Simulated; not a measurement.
The calculation's input:

```
crystal:
  lattice:
    - [0.0, 2.2660723845, 2.2660723845]
    - [2.2660723845, 0.0, 2.2660723845]
    - [2.2660723845, 2.2660723845, 0.0]
  atoms:
    - { symbol: B, position: [0.0, 0.0, 0.0] }
    - { symbol: P, position: [0.25, 0.25, 0.25] }
basis:
  ecutwfc: 420
kpoints:
  mp_grid: { grid: [10, 10, 10] }
hamiltonian:
  xc: pbe
scf:
  occupations: { method: gaussian, width: 0.02 }
output:
  forces: true
  stress: true
  eigenvalues: true
  write_density: true
  write_potential: true
  elf: true
  volumetric_format: npy
relax:
  adjacent_minimum: "off"
  f_tol: 0.005
  max_steps: 80
  cell: { stress_tol: 0.05 }
```

Run with:

```sh
dft run input.yaml --threads 4 --pin off --max-ram 8192MiB --backend cpu --events-out ev --progress --plain --runs-dir out
```

Below, planes, directions and counts refer to the conventional cell (a = 4.55 Å, b = 4.55 Å, c = 4.55 Å, α = 90.00°, β = 90.00°, γ = 90.00°).

The fields are those of the run's last geometry, not of the input's.

Space group F-43m; a structure from a database of computed crystals, not necessarily the ambient phase.

The calculation used DFT PBE, scalar-relativistic, plane waves, PAW.

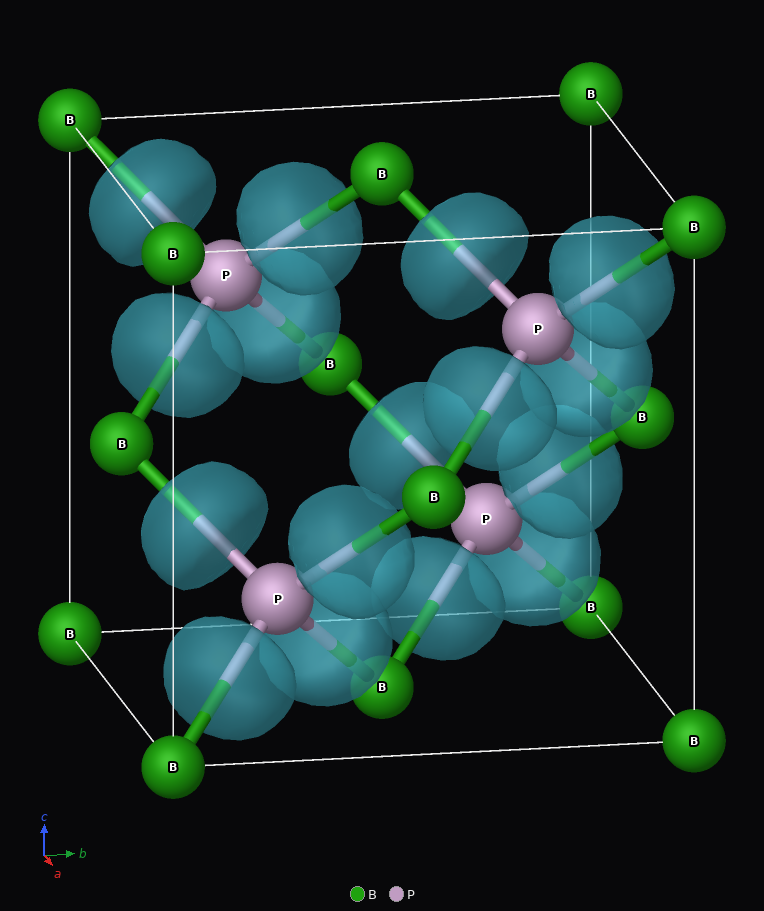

BP. Isosurface of the electron localisation function at 0.8 (cyan), seen slightly off an axis. Core shells and regions of very low density are left out. Sticks mark near contacts.

Describe the localisation domains.

Answer. The surface consists of 16 regions between bonded B–P atoms (shared pairs), counted in one cell of 8 atoms. Any copies at cell faces, edges or corners count once.

Values along the shortest contacts:
B–P (1.97 Å): the ELF peaks at about 0.95 between the atoms; localised, covalent bonding.

Does the calculation make it a metal, or give it a gap?

Answer. It is gapped, with a Kohn–Sham gap of 1.3 eV on the k-point mesh, an upper bound to the gap of this method.

A run of the PBE cell relaxation behind this (2 atoms in its input) took 1.9 s on 4 threads of Intel Xeon 6975P-C (Granite Rapids), with a peak memory of 0.33 GiB. The host was shared, and the program was a development build.
